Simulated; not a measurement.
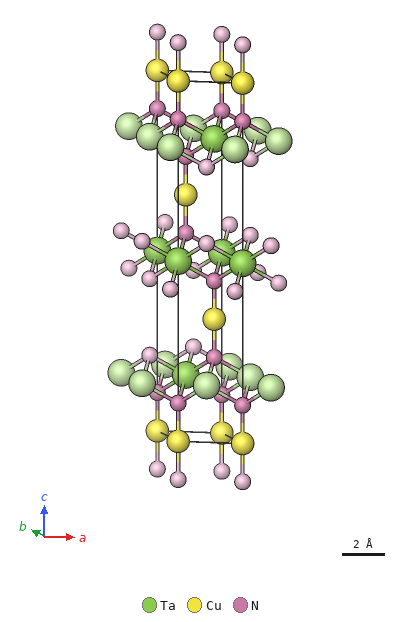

Fig. 1: The input geometry (ball-and-stick view of the cell 3 times as large as that of the calculation, set on its symmetry axes, seen slightly off an axis; neighbours outside the cell are drawn fainter).

**Run report: TaCuN2, single-point calculation**

- system: TaCuN2 (4 atoms in the cell)
- method: DFT, PBE, plane waves, PAW, no spin polarisation

The structure derives from an entry of the Crystallography Open Database.

### The program's output
```
Warning: basis.ecutwfc = 300 eV is below the records' recommended 420 eV, and the density's cutoff is lower with it unless basis.ecutrho_ratio is high enough to keep the records' density cutoff: compare with a run at a higher cutoff
Warning: basis.ecutrho_ratio = 4 (ecutrho = 1200 eV) is below the records' recommended 1680 eV
basis.fft_grid_basis auto: the FFT boxes are laid along the combinations [[1, 0, -1], [0, 1, -1], [0, 0, 1]] of the cell's own vectors, 3.152, 3.152 and 6.116 Å long. The dense box has 18×18×36 points. Along the cell's own vectors, as sized, it would have 36×36×36, 4.00 times as many. Of the 12 symmetry operations that the crystal satisfies within crystal.symmetry.tolerance (time reversal apart; of a slab, those that keep its plane) the dense box along the cell's own vectors carries 12, and the one as laid loses 8 of those. basis.fft_grid_basis: typed keeps the cell's own vectors: state it where this run's energies or levels are differenced outside the engine with another run's, or held beside a run that keeps those vectors.
scf.n_extra_bands = 16 over 21 filled bands (N_el = 42.0): the run solves 37 bands
Engine: dft, x86_64-unknown-linux-gnu
Pseudopotentials: kind: paw
Pseudopotential: Ta, paw, valence charge 13, recommended cutoff 420 eV (normal), Ta.paw
Pseudopotential: Cu, paw, valence charge 19, recommended cutoff 420 eV (normal), Cu.paw
Pseudopotential: N, paw, valence charge 5, recommended cutoff 420 eV (normal), N.paw
Functional definition: PBE
  parameter kappa = 0.804
  parameter beta = 0.06672455060314922
  exchange = pbe_x(kappa = kappa, mu = beta*pi^2/3)
  correlation = pbe_c(beta = beta)
Crystal: 4 atoms, lattice volume = 50.252 Å³
Basis set: ecut = 300 eV, 611 PW (Γ), FFT grids on a1−a3, a2−a3, a3, exchange–correlation on 36×36×72 points (8 copies of the dense FFT grid, shifted against one another)
Bands: 37, of which v1, the nominal top of the filled ones, is band 21 counted from 1 (20 counted from 0)
Symmetry: 12 space group operations
Space group: R-3m (ITA 166), of the structure as read, at distance tolerance 3.7e-5 Å
k-points: 32 of 216
Non-local potential: Ta, projectors of the file, l = 0: 3, l = 1: 2, l = 2: 2, l = 3: 1
Non-local potential: Cu, projectors of the file, l = 0: 3, l = 1: 2, l = 2: 3, l = 3: 1
Non-local potential: N, projectors of the file, l = 0: 2, l = 1: 2, l = 2: 1
PAW form: soft (Blöchl's): semilocal exchange-correlation on the pseudo side does not see the compensation charge
PAW one-centre angular grid: Ta, 590 points (default); XC on 64 Gauss nodes
PAW one-centre angular grid: Cu, 590 points (default); XC on 64 Gauss nodes
PAW one-centre angular grid: N, 110 points (default); XC on 64 Gauss nodes
Initial density: superposition of atomic densities (neutral atoms: chi_scale 0, normalization atom), corrected by the library's trained network
Initial wavefunctions: pseudopotential atomic-orbital guess
Functional: x = pbe(κ = 0.804, μ = 0.2195149727645171), c = pbe(β = 0.06672455060314922)
SCF iter   1: F=—  HF=-17326.748020 eV  |F-HF|=—  |Δ(HF+E_count)|=         —  Δρ=9.50e-3  dr2=1.15e-2  ethr=1.77e-3  ⟨swp⟩=5.9  Hψ=5127  notcnv=0  defer=46
preconditioner: auto → none  [insulator: Δε(μ)=0.495 eV  Ē_g=15.301 eV  σ=0.050 eV  W_gap=1.00  n_scr=16 (ndim 8)  ℏωp=26.7 eV  f_vac=0.002  D(μ)=0.00/eV (n_scr^D=0)  ε∞_Penn≈4.0]
SCF iter   2: F=—  HF=-17326.741184 eV  |F-HF|=—  |Δ(HF+E_count)|=   6.84e-3  Δρ=8.06e-3  dr2=1.57e-2  ethr=2.75e-5  ⟨swp⟩=2.0  Hψ=2276  notcnv=0  defer=310
SCF iter   3: F=—  HF=-17326.742338 eV  |F-HF|=—  |Δ(HF+E_count)|=   1.15e-3  Δρ=2.71e-3  dr2=2.31e-3  ethr=2.75e-5  ⟨swp⟩=2.0  Hψ=1315  notcnv=0  defer=310
SCF iter   4: F=—  HF=-17326.741448 eV  |F-HF|=—  |Δ(HF+E_count)|=   8.89e-4  Δρ=3.72e-4  dr2=2.85e-5  ethr=5.51e-6  ⟨swp⟩=2.0  Hψ=1519  notcnv=0  defer=310
SCF iter   5: F=—  HF=-17326.741694 eV  |F-HF|=—  |Δ(HF+E_count)|=   2.46e-4  Δρ=5.56e-5  dr2=9.92e-7  ethr=6.79e-8  ⟨swp⟩=2.0  Hψ=1190  notcnv=0  defer=310
SCF iter   6: F=-17326.741694 eV  HF=-17326.741694 eV  |F-HF|=4.34e-9  |Δ(HF+E_count)|=   2.35e-7  Δρ=7.53e-6  dr2=1.96e-8  ethr=2.38e-10  ⟨swp⟩=8.6  Hψ=6039  notcnv=0
SCF 1 converged in 6 iterations: F = -17326.741694 eV  dr2 = 1.96e-8
  greatest PAW one-centre occupation: 1.000 electrons in one spin orbital (limit 2), on the Cu atom at site 1 (counted from 0), in its partial waves of l = 0
NSCF: frozen V_eff on 101 k-points
NSCF: frozen V_eff on 85 k-points
SCF converged after 6 iterations
Free energy (F): -17326.741694 eV
Harris-Foulkes:  -17326.741694 eV  (|F-HF|=4.34e-9)
Internal energy: -17326.741694 eV  (E = F + TS)
E sigma→0 (E₀):  -17326.741694 eV
Fermi energy:    12.972713 eV
--- Per-component energies (eV) ---
  E_band       = -582.101597
  E_kinetic    = 926.760346
  E_local      = -6118.683845  (includes V_loc(G=0)·N_el)
  E_nonlocal   = 507.320926
  E_hartree    = 2600.679467
  E_xc         = -427.101285
  E_vxc        = -470.785011  (∫ρ·V_xc dr)
  E_paw        = -10325.959031  (= ΣΔE_a)
  E_vpaw       = -628.079869  (= ΣTr[D̂ρ^β])
  E_aug_tail   = -0.002848  (compensation charges beyond the density's cutoff)
  E_ewald      = -4489.755424
  E_smearing   = -0.000000  (= −TS)
  E_closure    = -0.000000  (closes the sum)
  Σ components = -17326.741694   (vs F -17326.741694, Δ=0.00e0)
--- Forces (eV/Å), atoms counted from 1 ---
  atom   1  Ta     0.00000000     0.00000000    -0.00000000
  atom   2  Cu     0.00000000     0.00000000    -0.00000000
  atom   3  N      0.00000000     0.00000000     0.00015294
  atom   4  N      0.00000000    -0.00000000    -0.00015294
  max |Σ_I F_I| component: 7.89e-31 eV/Å
--- Stress (GPa, compression-positive) ---
        0.027283       0.000000       0.000000
        0.000000       0.027283      -0.000000
        0.000000      -0.000000      -0.019794
  P = ⅓ Tr σ = 0.0116 GPa (0.116 kbar)
--- Band table (eV; the first three rows and the last of 32) ---
  k-point 0: bands = ["-99.2382", "-56.8251", "-56.5039", "-56.5039", "-56.1444", "-22.7153", "-22.4060", "-22.4060", "-3.5052", "-0.8317", "5.1830", "7.3707", "7.3707", "9.3349", "10.3084", "10.7845", "10.7845", "10.9526", "10.9526", "11.7269", "11.7269", "13.9821", "13.9821", "14.2536", "16.9056", "20.1799", "20.5197", "20.5197", "22.2178", "23.9109", "28.3850", "28.3850", "28.6615", "28.6615", "29.5312", "30.8553", "30.8553"]
  k-point 1: bands = ["-99.2369", "-56.8243", "-56.5045", "-56.5032", "-56.1364", "-22.6884", "-22.5583", "-22.4386", "-3.0184", "-1.0920", "5.6744", "7.0694", "7.7071", "9.1844", "10.2226", "10.6085", "10.6226", "10.8908", "10.9165", "11.3061", "11.3760", "14.2140", "14.5824", "14.9876", "17.3292", "19.0442", "20.3259", "22.1956", "22.4367", "24.6495", "25.5767", "26.6854", "26.9431", "28.6180", "29.5346", "32.8774", "33.2707"]
  k-point 2: bands = ["-99.2355", "-56.8231", "-56.5050", "-56.5037", "-56.1205", "-22.8520", "-22.6327", "-22.5032", "-2.1314", "-1.3998", "6.4206", "7.1149", "8.0042", "8.2322", "9.7754", "9.8565", "10.3287", "11.1488", "11.1829", "11.6732", "11.8978", "13.9407", "15.5504", "15.9687", "16.9670", "19.4859", "20.2252", "20.6648", "23.2106", "24.3069", "25.1519", "25.3762", "27.3771", "28.0035", "30.2007", "30.8745", "31.7247"]
  k-point 31: bands = ["-99.2359", "-56.8217", "-56.5035", "-56.5035", "-56.1443", "-22.7157", "-22.4060", "-22.4060", "-3.3269", "-1.2316", "6.4908", "7.5014", "7.5014", "8.2714", "9.4172", "10.0925", "10.0925", "10.7944", "10.7944", "12.7070", "12.7070", "13.9239", "13.9239", "15.6413", "17.3304", "19.3936", "20.0941", "20.0941", "20.9482", "26.6981", "27.8338", "27.8338", "29.0613", "29.0613", "29.3070", "29.8284", "34.0136"]
--- Löwdin populations: 4 sites ---
  site symbol       q [e]
     0     Ta     11.6638
     1     Cu     18.3910
     2      N      5.8935
     3      N      5.8935
  spilling = 0.003765 (of n_electrons = 42.000000)
--- Bader charges: 4 sites ---
  site symbol  charge [e]  shift [e]
     0     Ta      2.5198     0.0016
     1     Cu      0.5353     0.0053
     2      N     -1.5276     0.0034
     3      N     -1.5276     0.0034
  estimated error of the sums over rays = 7.2e-4 e
```

### File bader_charges.tsv
```
# site	symbol	x_ang	y_ang	z_ang	partial_charge_e	electrons	volume_ang3	relative_density_drop	shared_charge_e	partial_wave_shift_e
# quadrature_error_electrons = 7.2e-4
0	Ta	0.0000	0.0000	8.7584	2.51983	70.48017	10.16	-	2.51983	0.00157
1	Cu	0.0000	0.0000	0.0000	0.53534	28.46466	15.31	-	0.53534	0.00526
2	N	0.0000	0.0000	1.8580	-1.52757	8.52757	12.39	-	-1.52757	0.00342
3	N	0.0000	0.0000	15.6587	-1.52760	8.52760	12.39	-	-1.52760	0.00342
```

### File populations.tsv
```
# site	symbol	l	j	q
# orbitals = lowdin
# n_electrons = 42.000000
# spilling = 0.003765
0	Ta	0_5S	-	1.956833
0	Ta	0_6S	-	0.525818
0	Ta	1_5P	-	5.986012
0	Ta	2_5D	-	3.195154
1	Cu	0_3S	-	1.996403
1	Cu	0_4S	-	0.735521
1	Cu	1_3P	-	5.997918
1	Cu	2_3D	-	9.661191
2	N	0_2S	-	1.561940
2	N	1_2P	-	4.331564
3	N	0_2S	-	1.561940
3	N	1_2P	-	4.331564
```

The run was set up as follows.

### The input
```yaml
crystal:
  lattice:
    - [1.5762111839, 0.9100259513, 5.8389043645]
    - [-1.5762111839, 0.9100259513, 5.8389043645]
    - [0.0, -1.8200519026, 5.8389043645]
  atoms:
    - { symbol: Ta, position: [0.5, 0.5, 0.5] }
    - { symbol: Cu, position: [0.0, 0.0, 0.0] }
    - { symbol: "N", position: [0.1060717353, 0.1060717353, 0.1060717353] }
    - { symbol: "N", position: [0.8939282647, 0.8939282647, 0.8939282647] }
basis:
  ecutwfc: 300
  ecutrho_ratio: 4
kpoints:
  mp_grid: { grid: [6, 6, 6] }
  band_path:
    path:
      - [[0.0, 0.0, 0.0], [0.5, 0.5, 0.5], [0.81713935, 0.18286065, 0.5]]
      - [[0.5, -0.18286065, 0.18286065], [0.5, 0.0, 0.0], [0.0, 0.0, 0.0], [0.34143032, -0.34143032, 0.0]]
      - [[0.65856968, 0.0, 0.34143032], [0.5, 0.0, 0.5], [0.0, 0.0, 0.0]]
    npoints: 14
hamiltonian:
  xc: pbe
scf:
  occupations: { method: gaussian, width: 0.05 }
  n_extra_bands: 16
output:
  forces: true
  stress: true
  eigenvalues: true
  populations: true
  dos: { projected: true, de: 0.02, nscf_kmesh: { grid: [9, 9, 9] } }
  bader: true
```

Command:
```bash
dft run input.yaml --threads 1 --pin off --max-ram 2560MiB --backend cpu --events-out ev --progress --plain --runs-dir out
```

### Results in brief

```csv
quantity,value
outcome,converged
space group (tolerance 0.01 Å),R-3m (166)
electrons treated,42
free energy,−17326.7417 eV
Fermi energy,12.973 eV
gap on the k-point mesh,0.53 eV
gap on the band path,0.53 eV
pressure,0.01 GPa
largest force (length of the vector),under 0.001 eV/Å
hardware,"1 thread of Intel Xeon @ 2.50GHz (Skylake/Cascade Lake), 64 GiB of memory available, shared host"
wall time,85 s
peak memory,0.41 GiB
```

### Remarks

These settings are looser than, or depart from, a standard set-up, so the numbers are not reference values for this system. The program warns: the cutoff is below the recommended one. Spin–orbit coupling is left out, which matters for Ta.
